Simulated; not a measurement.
System: LuBi.

```xyz
8
Lattice="6.2001 0.0000 0.0000 0.0000 6.2001 0.0000 0.0000 0.0000 6.2001" Properties=species:S:1:pos:R:3 pbc="T T T"
Lu    3.1000    0.0000    0.0000
Lu    0.0000    3.1000    0.0000
Lu    0.0000    0.0000    3.1000
Lu    3.1000    3.1000    3.1000
Bi    0.0000    0.0000    0.0000
Bi    3.1000    3.1000    0.0000
Bi    3.1000    0.0000    3.1000
Bi    0.0000    3.1000    3.1000
```

Space group Fm-3m; a cell that goes back to a database of computed crystals (as listed there, or changed since), not necessarily the ambient phase.

Theory: DFT r2SCAN, scalar-relativistic, plane waves, PAW.

Predict the valence pseudo-density and electron localisation function between the atoms.

Lu–Bi (3.10 Å): ρ is about 0.24 e/Å³ halfway; the ELF peaks at about 0.60 in the valence shell of Bi, 1.4 Å from its nucleus, and is about 0.50 at the midpoint.

Does the calculation make it a metal, or give it a gap?

It is gapless in this calculation (a metal or semimetal).

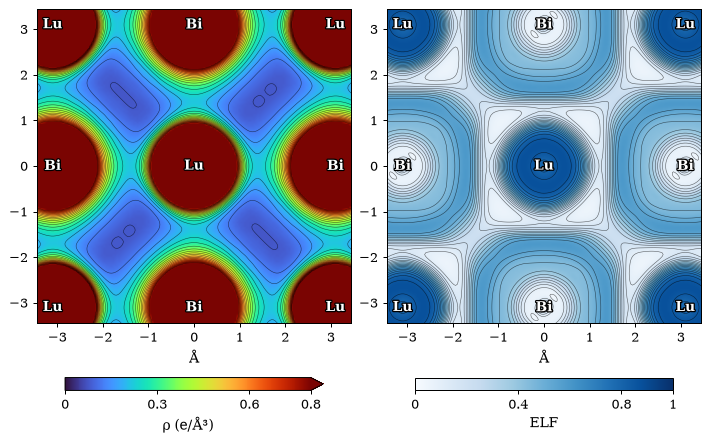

Computed valence pseudo-density and electron localisation function on the (010) plane of the conventional cell, in this order. 

In a PAW calculation such maps are meaningful between the atoms, not at the nuclei.

Timing: the r2SCAN cell relaxation behind this (2 atoms in its input) needed 2.2 min (wall time) on 2 threads of Intel Xeon at 2.5 GHz (Skylake/Cascade Lake), with a peak memory of 0.61 GiB. Launch command: `dft run input.yaml --threads 2 --pin off --max-ram 5120MiB --backend cpu --events-out ev --progress --plain --runs-dir out`. The host was shared, and the program was a development build.
